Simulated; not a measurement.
**CrPdO2: single-point calculation**

CrPdO2 (R-3m, 4 atoms in the cell), computed with DFT PBE, scalar-relativistic, plane waves, PAW, no spin polarisation.

The structure derives from a Materials Project entry. It belongs to a series of runs on one base structure; here: volume nm: 1.04 V/V0. Figures and captions count atoms from 1; the log counts them from 0 in places.

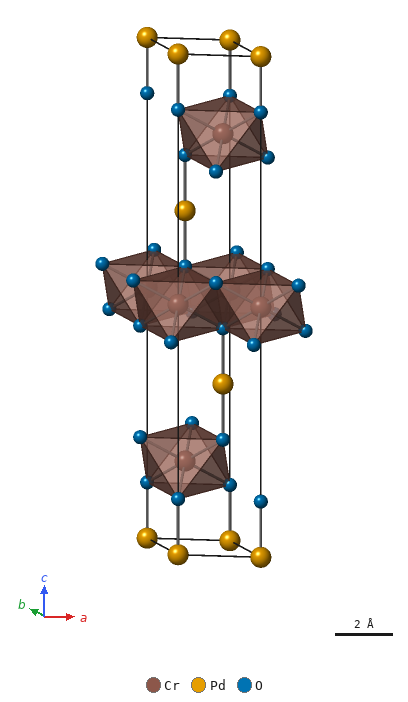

Figure 1. The structure (polyhedral view of the cell 3 times as large as that of the calculation, set on its symmetry axes, seen slightly off an axis; polyhedra are completed across the faces of the cell). An atom can appear more than once, as a periodic image.

Input file
```yaml
crystal:
  lattice:
    - [1.4914276733, 0.8610761686, 6.098609324]
    - [-1.4914276733, 0.8610761686, 6.098609324]
    - [0.0, -1.7221523373, 6.098609324]
  atoms:
    - { symbol: Cr, position: [0.5, 0.5, 0.5] }
    - { symbol: Pd, position: [0.0, 0.0, 0.0] }
    - { symbol: O, position: [0.88867409, 0.88867409, 0.88867409] }
    - { symbol: O, position: [0.11132591, 0.11132591, 0.11132591] }
basis:
  ecutwfc: 420
kpoints:
  mp_grid: { grid: [18, 18, 18] }
hamiltonian:
  xc: pbe
scf:
  occupations: { method: gaussian, width: 0.1 }
  lower_state_search: "off"
output:
  forces: true
  stress: true
  eigenvalues: true
```

Launch command:
```bash
dft run input.yaml --threads 1 --pin off --max-ram 2560MiB --backend cpu --events-out ev --progress --plain --runs-dir out
```

What the program printed
```
basis.fft_grid_basis auto: the FFT boxes are laid along the combinations [[1, 0, -1], [0, 1, -1], [0, 0, 1]] of the cell's own vectors, 2.983, 2.983 and 6.337 Å long. The dense box has 20×20×45 points. Along the cell's own vectors, as sized, it would have 45×45×45, 5.06 times as many. Of the 12 symmetry operations that the crystal satisfies within crystal.symmetry.tolerance (time reversal apart; of a slab, those that keep its plane) the dense box along the cell's own vectors carries 12, and the one as laid loses 8 of those. basis.fft_grid_basis: typed keeps the cell's own vectors: state it where this run's energies or levels are differenced outside the engine with another run's, or held beside a run that keeps those vectors.
Engine: dft, x86_64-unknown-linux-gnu
Pseudopotentials: kind: paw
Pseudopotential: Cr, paw, valence charge 14, recommended cutoff 420 eV (normal), Cr.paw
Pseudopotential: Pd, paw, valence charge 18, recommended cutoff 420 eV (normal), Pd.paw
Pseudopotential: O, paw, valence charge 6, recommended cutoff 420 eV (normal), O.paw
Functional definition: PBE
  parameter kappa = 0.804
  parameter beta = 0.06672455060314922
  exchange = pbe_x(kappa = kappa, mu = beta*pi^2/3)
  correlation = pbe_c(beta = beta)
Crystal: 4 atoms, lattice volume = 46.992 Å³
Basis set: ecut = 420 eV, 903 PW (Γ), FFT grids on a1−a3, a2−a3, a3, exchange–correlation on 40×40×90 points (8 copies of the dense FFT grid, shifted against one another)
Bands: 27, of which v1, the nominal top of the filled ones, is band 22 counted from 1 (21 counted from 0)
Symmetry: 12 space group operations
Space group: R-3m (ITA 166), of the structure as read, at distance tolerance 3.6e-5 Å
k-points: 580 of 5832
Non-local potential: Cr, projectors of the file, l = 0: 3, l = 1: 2, l = 2: 3, l = 3: 1
Non-local potential: Pd, projectors of the file, l = 0: 2, l = 1: 2, l = 2: 2, l = 3: 1
Non-local potential: O, projectors of the file, l = 0: 2, l = 1: 2, l = 2: 1
PAW form: soft (Blöchl's): semilocal exchange-correlation on the pseudo side does not see the compensation charge
PAW one-centre angular grid: Cr, 590 points (default); XC on 64 Gauss nodes
PAW one-centre angular grid: Pd, 590 points (default); XC on 64 Gauss nodes
PAW one-centre angular grid: O, 110 points (default); XC on 64 Gauss nodes
Initial density: superposition of atomic densities (neutral atoms: chi_scale 0, normalization atom), corrected by the library's trained network
Initial wavefunctions: pseudopotential atomic-orbital guess
Functional: x = pbe(κ = 0.804, μ = 0.2195149727645171), c = pbe(β = 0.06672455060314922)
SCF iter   1: F=—  HF=-11484.803708 eV  |F-HF|=—  |Δ(HF+E_count)|=         —  Δρ=9.13e-3  dr2=4.38e-2  ethr=1.77e-3  ⟨swp⟩=4.5  Hψ=55584  notcnv=0
preconditioner: auto → Kerker (q_TF=auto, 2.699 Å⁻¹)  [metal: Δε(μ)=0.001 eV  Ē_g=7.724 eV  σ=0.100 eV  W_gap=0.00  n_scr=16 (ndim 8)  ℏωp=28.7 eV  f_vac=0.008  D(μ)=5.57/eV (n_scr^D=74)]
SCF iter   2: F=—  HF=-11484.804133 eV  |F-HF|=—  |Δ(HF+E_count)|=   4.25e-4  Δρ=3.85e-3  dr2=9.18e-3  ethr=9.96e-5  ⟨swp⟩=1.0  Hψ=20300  notcnv=0
SCF iter   3: F=—  HF=-11484.804325 eV  |F-HF|=—  |Δ(HF+E_count)|=   1.92e-4  Δρ=1.24e-3  dr2=4.03e-4  ethr=2.09e-5  ⟨swp⟩=1.0  Hψ=15660  notcnv=0
SCF iter   4: F=—  HF=-11484.804295 eV  |F-HF|=—  |Δ(HF+E_count)|=   2.90e-5  Δρ=3.67e-4  dr2=4.66e-5  ethr=9.16e-7  ⟨swp⟩=1.0  Hψ=15660  notcnv=0
SCF iter   5: F=—  HF=-11484.804205 eV  |F-HF|=—  |Δ(HF+E_count)|=   9.06e-5  Δρ=9.36e-5  dr2=2.95e-6  ethr=1.06e-7  ⟨swp⟩=2.9  Hψ=27206  notcnv=0
SCF iter   6: F=—  HF=-11484.804206 eV  |F-HF|=—  |Δ(HF+E_count)|=   8.80e-7  Δρ=2.53e-5  dr2=3.56e-7  ethr=6.70e-9  ⟨swp⟩=2.2  Hψ=22209  notcnv=0
SCF iter   7: F=-11484.804206 eV  HF=-11484.804206 eV  |F-HF|=1.29e-8  |Δ(HF+E_count)|=   3.80e-8  Δρ=1.16e-5  dr2=4.49e-8  ethr=2.27e-10  ⟨swp⟩=4.6  Hψ=52616  notcnv=0
SCF 1 converged in 7 iterations: F = -11484.804206 eV  dr2 = 4.49e-8
  greatest PAW one-centre occupation: 1.000 electrons in one spin orbital (limit 2), on the Cr atom at site 0 (counted from 0), in its partial waves of l = 0
```

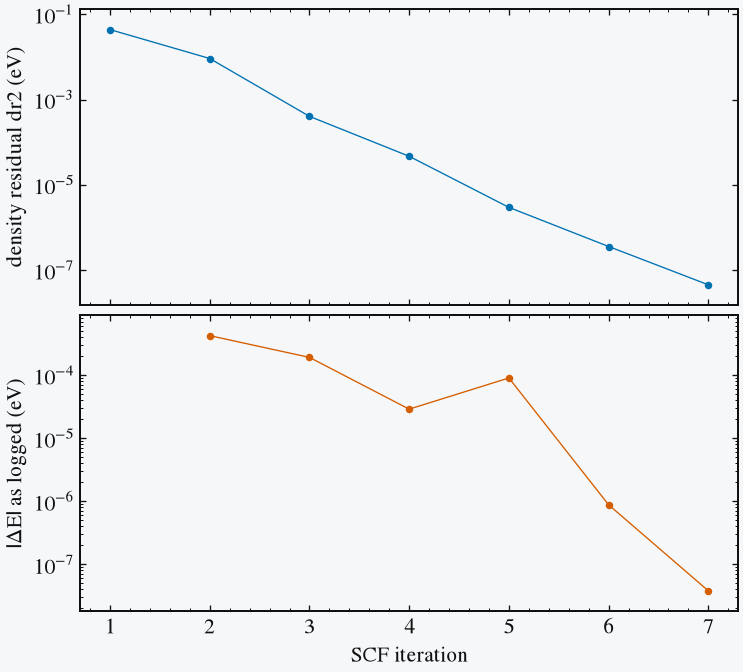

Figure 2. Convergence of the self-consistent field: density residual dr2 and size of the energy change against the SCF iteration. The residual falls at every step.

```
SCF converged after 7 iterations
Free energy (F): -11484.804206 eV
Harris-Foulkes:  -11484.804206 eV  (|F-HF|=1.29e-8)
Internal energy: -11484.775907 eV  (E = F + TS)
E sigma→0 (E₀):  -11484.790056 eV
Entropy (-TS):   -0.028299 eV (-7.075 meV/atom)
Fermi energy:    13.174750 eV
--- Per-component energies (eV) ---
  E_band       = -460.227698
  E_kinetic    = 1199.453324
  E_local      = -4290.396164  (includes V_loc(G=0)·N_el)
  E_nonlocal   = 392.757934
  E_hartree    = 1723.781150
  E_xc         = -452.076485
  E_vxc        = -572.994715  (∫ρ·V_xc dr)
  E_paw        = -5259.620045  (= ΣΔE_a)
  E_vpaw       = -636.624826  (= ΣTr[D̂ρ^β])
  E_aug_tail   = 0.005372  (compensation charges beyond the density's cutoff)
  E_ewald      = -4798.680992
  E_smearing   = -0.028299  (= −TS)
  E_closure    = -0.000000  (closes the sum)
  Σ components = -11484.804206   (vs F -11484.804206, Δ=0.00e0)
--- Forces (eV/Å), atoms counted from 1 ---
  atom   1  Cr     0.00000000     0.00000000     0.00000000
  atom   2  Pd     0.00000000     0.00000000     0.00000000
  atom   3  O     -0.00000000     0.00000000    -0.17961142
  atom   4  O      0.00000000    -0.00000000     0.17961142
  max |Σ_I F_I| component: 9.25e-18 eV/Å
--- Stress (GPa, compression-positive) ---
      -15.182306       0.000000      -0.000000
        0.000000     -15.182306      -0.000000
       -0.000000      -0.000000      -1.029551
  P = ⅓ Tr σ = -10.4647 GPa (-104.647 kbar)
--- Band table (eV; the first three rows and the last of 580) ---
  k-point 0: bands = ["-70.8606", "-59.4068", "-36.9568", "-36.3572", "-36.3572", "-30.7335", "-30.7335", "-30.6428", "-7.3535", "-5.8616", "5.0193", "7.1897", "7.1897", "8.8268", "8.9859", "9.9896", "9.9896", "11.0481", "11.0481", "11.7790", "11.7790", "12.6054", "12.6054", "13.0845", "15.7343", "15.9345", "15.9345"]
  k-point 1: bands = ["-70.8603", "-59.4062", "-36.9564", "-36.3610", "-36.3581", "-30.7391", "-30.7347", "-30.6418", "-7.3235", "-5.8660", "5.0570", "7.1057", "7.2096", "8.8606", "9.0694", "9.8714", "9.9194", "11.0234", "11.0957", "11.7328", "11.7772", "12.6349", "12.6665", "13.0941", "15.7770", "15.8665", "15.9156"]
  k-point 2: bands = ["-70.8593", "-59.4045", "-36.9551", "-36.3720", "-36.3609", "-30.7554", "-30.7382", "-30.6387", "-7.2362", "-5.8790", "5.1661", "6.9106", "7.2666", "8.8697", "9.2373", "9.6673", "9.7374", "10.9610", "11.2312", "11.6098", "11.7738", "12.6972", "12.8226", "13.1267", "15.6499", "15.8637", "15.9445"]
  k-point 579: bands = ["-70.8606", "-59.4068", "-36.9567", "-36.3572", "-36.3572", "-30.7335", "-30.7335", "-30.6430", "-7.2134", "-6.0651", "6.0787", "7.2968", "7.2968", "7.3668", "8.8604", "9.5254", "9.5254", "11.0556", "11.0556", "12.3836", "12.3836", "12.5514", "12.5514", "13.5714", "15.7116", "15.7116", "16.8447"]
```

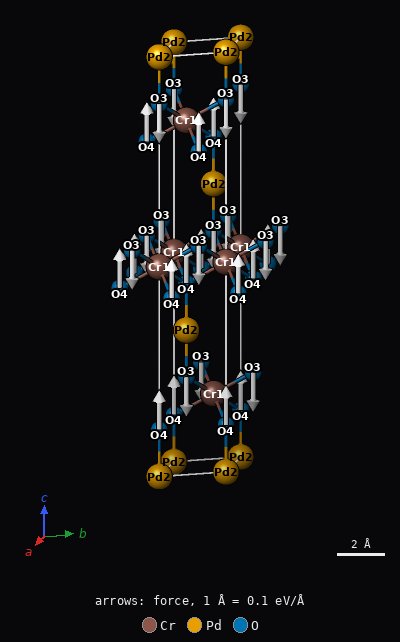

Figure 3. Forces on the atoms as white arrows (ball-and-stick view of the cell 3 times as large as that of the calculation, set on its symmetry axes, seen slightly off an axis; bonded neighbours outside the cell are drawn too; atoms are numbered from 1 in the order of the input). The largest act on O3, O4 (0.18 eV/Å). The geometry is not a stationary point of this energy.

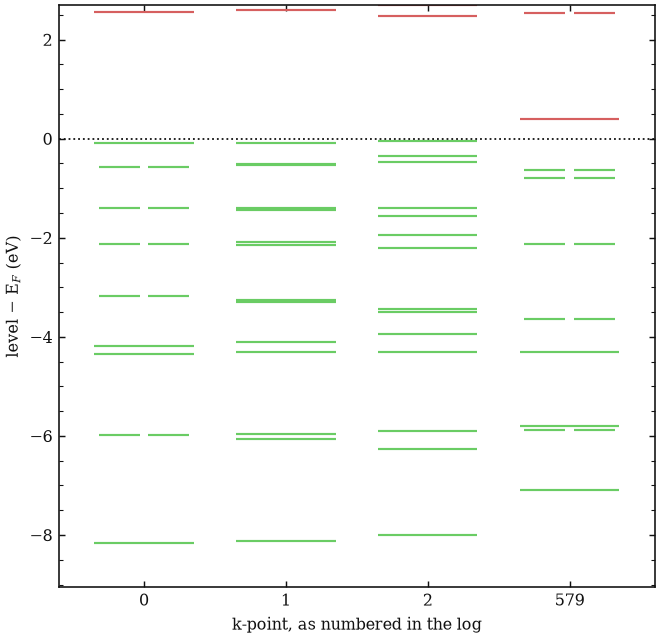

Figure 4. Kohn–Sham levels near the Fermi level (dotted) at the few k-points that the log prints; levels within 0.02 eV of each other stand side by side. The system is metallic on the full mesh.

Summary

- outcome: converged
- space group (tolerance 0.01 Å): R-3m (166)
- electrons treated: 44
- free energy: −11484.8042 eV
- Fermi energy: 13.175 eV
- gap on the k-point mesh: none (metallic)
- pressure: −10.46 GPa
- largest force (length of the vector): 0.180 eV/Å
- hardware: 1 thread of INTEL XEON PLATINUM @ 2.30GHz (Emerald Rapids), 24 GiB of memory available, shared host
- wall time: 16 s
- peak memory: 0.82 GiB

The run has no spin polarisation, so a magnetic state may lie lower.
